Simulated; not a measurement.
System Tl₈HS₄ (space group P-3m1, No. 164); source of the atomic positions: the geometry relaxed with the program, DFT PBE+D3(BJ), scalar-relativistic, plane waves, PAW.

```xyz
13
Lattice="8.1715 0.0000 0.0000 -4.0858 7.0767 0.0000 0.0000 0.0000 6.0762" Properties=species:S:1:pos:R:3 pbc="T T T"
Tl    0.0000    2.3267    4.3562
Tl   -2.0708    5.9134    4.3562
Tl    4.0858    2.3589    4.4129
Tl    2.0708    5.9134    4.3562
Tl    2.0149    1.1633    1.7200
Tl    0.0000    4.7178    1.6633
Tl    6.1566    1.1633    1.7200
Tl    4.0858    4.7501    1.7200
S     0.0000    0.0000    0.0000
S    -2.0429    3.5384    0.0000
S     4.0858    0.0000    0.0000
S     2.0429    3.5384    0.0000
H     0.0000    0.0000    3.0381
```

Bonds are taken as S–Tl below 3.3 Å. Simplification: prune 0- and 1-connected atoms, fold 2-connected ones into links.

What net does this leave?

The result is a binodal (3,6)-connected, two-periodic (layers) net: Tl is a 3-connected node; S is a 6-connected node, in the ratio 2:1. H drops out. It is the kgd net, known from the layers of CdI2 (1T type). The layers lie parallel to (001).

```
node  links  point symbol  coordination sequence
  Tl      3            4³           3 12 9 24 15
   S      6      4⁶·6⁶·8³           6 6 18 12 30
```

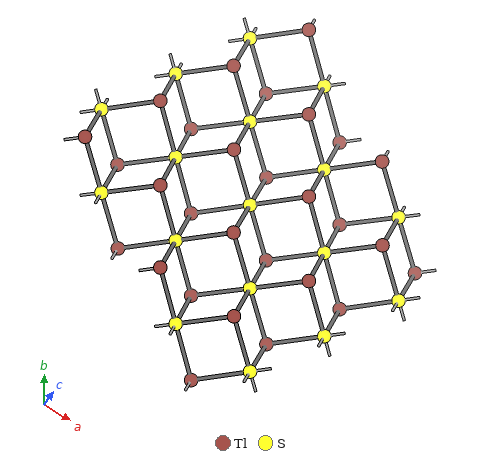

Nodes are coloured by element. One layer is drawn. Edges to nodes outside the piece are drawn as stubs.

Run time: the PBE+D3(BJ) cell relaxation behind this (13 atoms in its input) took 2.7 min (wall time) on 2 threads of Arm Neoverse V2, with a peak memory of 1.1 GiB. The command was `dft run input.yaml --threads 2 --pin off --max-ram 5120MiB --backend cpu --events-out ev --progress --plain --runs-dir out`. The host was shared, and the program was a development build.
